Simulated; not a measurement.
CsH: several calculations on one system

Part 1: Vibrations

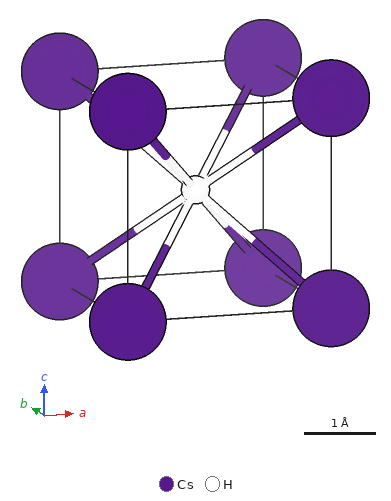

Lattice vibrations of crystalline CsH relaxed at 40 GPa, at the zone centre. A ball-and-stick model of the cell of the calculation, seen slightly off an axis.

The calculation used DFT LDA, scalar-relativistic, plane waves, PAW.

Input
```yaml
crystal:
  lattice:
    - [3.0256007444, 0.0, 0.0]
    - [0.0, 3.0256007444, 0.0]
    - [0.0, 0.0, 3.0256007444]
  atoms:
    - { symbol: Cs, position: [0.0, 0.0, 0.0] }
    - { symbol: H, position: [0.5, 0.5, 0.5] }
basis:
  ecutwfc: 420
kpoints:
  mp_grid: { grid: [8, 8, 8] }
hamiltonian:
  xc: lda
scf:
  occupations: { method: fixed }
output:
  eigenvalues: true
phonons:
  method: dfpt
  dielectric: true
  rigid_motions: translations
  eigenvectors: true
```

Frequencies are those without the non-analytic (LO–TO) term.

**Which optical modes does it have, at what frequencies, and is it stable there?**

The calculation's cell holds 2 atoms, so there are 3 optical modes, in 1 level. The optical modes span T₁u. No level is unstable.

```tsv
level	symmetry	frequency (cm⁻¹)	activity
1	T₁u	946	infrared-active
```

The modes drawn as arrows (one member of each degenerate set):

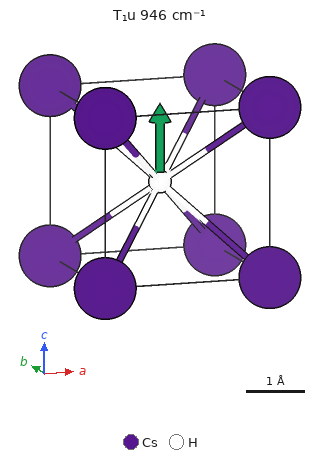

Part 2: One mode

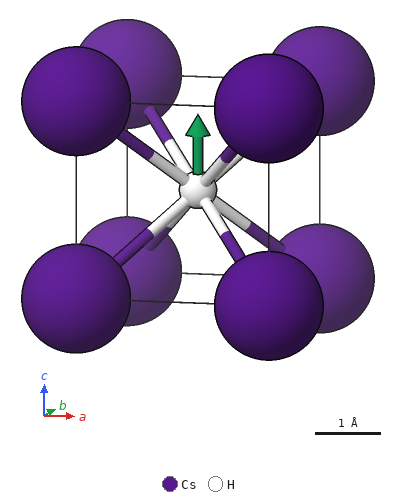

One vibrational mode of crystalline CsH relaxed at 30 GPa at the zone centre. Displacements are drawn as green arrows; their common scale and sign are arbitrary. Style: ball-and-stick. Shown: the cell of the calculation, slightly off an axis.

The calculation used DFT LDA, scalar-relativistic, plane waves, PAW.

Input file:
```yaml
crystal:
  lattice:
    - [3.0927632309, 0.0, 0.0]
    - [0.0, 3.0927632309, 0.0]
    - [0.0, 0.0, 3.0927632309]
  atoms:
    - { symbol: Cs, position: [0.0, 0.0, 0.0] }
    - { symbol: H, position: [0.5, 0.5, 0.5] }
basis:
  ecutwfc: 420
kpoints:
  mp_grid: { grid: [8, 8, 8] }
hamiltonian:
  xc: lda
scf:
  occupations: { method: fixed }
output:
  eigenvalues: true
phonons:
  method: dfpt
  dielectric: true
  rigid_motions: translations
  eigenvectors: true
```

Frequencies are those without the non-analytic (LO–TO) term.

> What mode is this, and where does it lie in the spectrum?

This is the T₁u mode (triply degenerate; one member of the set is drawn) at 878 cm⁻¹, the only optical level, infrared-active by symmetry. The Cs atoms hardly move; the H sublattice moves as a whole against them, along c; the kinetic energy is shared as H 99 %, Cs 1 %. Its infrared intensity is 100 (D/Å)²/amu for the set. The value is the transverse one; the longitudinal partner lies at 1078 cm⁻¹.

Part 3: Softest mode

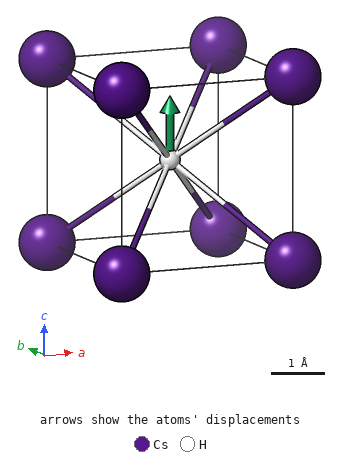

The lowest optical mode of solid CsH relaxed at 1 GPa, space group Pm-3m (No. 221), at the zone centre. The green arrows are the displacements of the atoms (eigenvector over the root of the mass), of arbitrary overall length and sign. A ball-and-stick model of the cell of the calculation, seen slightly off an axis.

All numbers below come from DFT LDA, scalar-relativistic, plane waves, PAW.

Input
```yaml
crystal:
  lattice:
    - [3.5817588411, 0.0, 0.0]
    - [0.0, 3.5817588411, 0.0]
    - [0.0, 0.0, 3.5817588411]
  atoms:
    - { symbol: Cs, position: [0.0, 0.0, 0.0] }
    - { symbol: H, position: [0.5, 0.5, 0.5] }
basis:
  ecutwfc: 420
kpoints:
  mp_grid: { grid: [8, 8, 8] }
hamiltonian:
  xc: lda
scf:
  occupations: { method: fixed }
output:
  eigenvalues: true
phonons:
  method: dfpt
  dielectric: true
  rigid_motions: translations
  eigenvectors: true
```

Frequencies are those without the non-analytic (LO–TO) term.

**Is this crystal at a minimum with respect to the drawn distortion?**

Yes: this softest mode has a real frequency, and so have all others here. That speaks for this wave vector alone: the rest of the zone isn't judged here. This is the T₁u mode (triply degenerate; one member of the set is drawn) at 459 cm⁻¹, the only optical level, infrared-active by symmetry. The Cs atoms hardly move; the H sublattice moves as a whole against them, along c; the kinetic energy is shared as H 99 %, Cs 1 %. Its infrared intensity is 94 (D/Å)²/amu for the set. The value is the transverse one; the longitudinal partner lies at 739 cm⁻¹.

Part 4: Softest mode

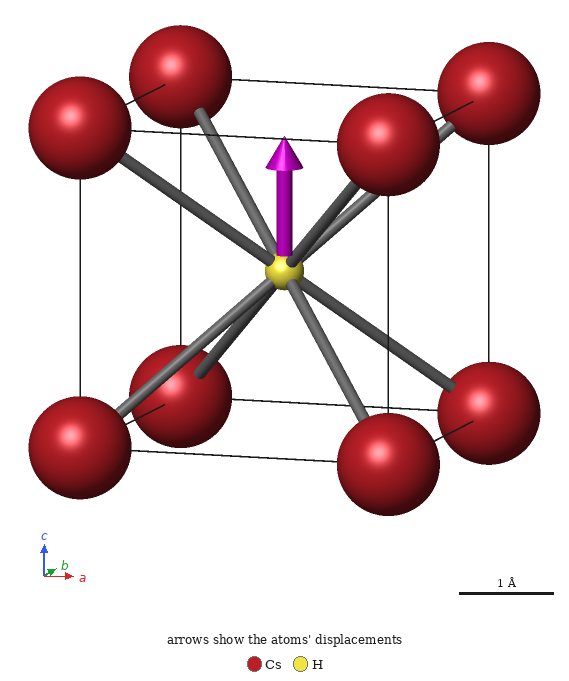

The lowest optical mode of crystalline CsH relaxed at 4 GPa, space group Pm-3m (No. 221), at the zone centre. Displacements are drawn as purple arrows; their common scale and sign are arbitrary. A ball-and-stick model of the cell of the calculation, seen slightly off an axis.

The calculation used DFT LDA, scalar-relativistic, plane waves, PAW. (plane-wave cutoff 420 eV; k-point mesh 8 × 8 × 8; occupations fixed; target pressure 4 GPa; no spin polarisation)

Frequencies are those without the non-analytic (LO–TO) term.

Is this crystal at a minimum with respect to the drawn distortion?

Answer. Yes: this softest mode has a real frequency, and so have all others here. That speaks for this wave vector alone: the rest of the zone isn't judged here. This is the T₁u mode (triply degenerate; one member of the set is drawn) at 551 cm⁻¹, the only optical level, infrared-active by symmetry. The Cs atoms hardly move; the H sublattice moves as a whole against them, along c; the kinetic energy is shared as H 99 %, Cs 1 %. Its infrared intensity is 95 (D/Å)²/amu for the set. The value is the transverse one; the longitudinal partner lies at 808 cm⁻¹.

Run times: 4 timed runs behind this (LDA phonon) took 13 to 17 s of wall time each, on one thread (processor not recorded). The program was a development build.
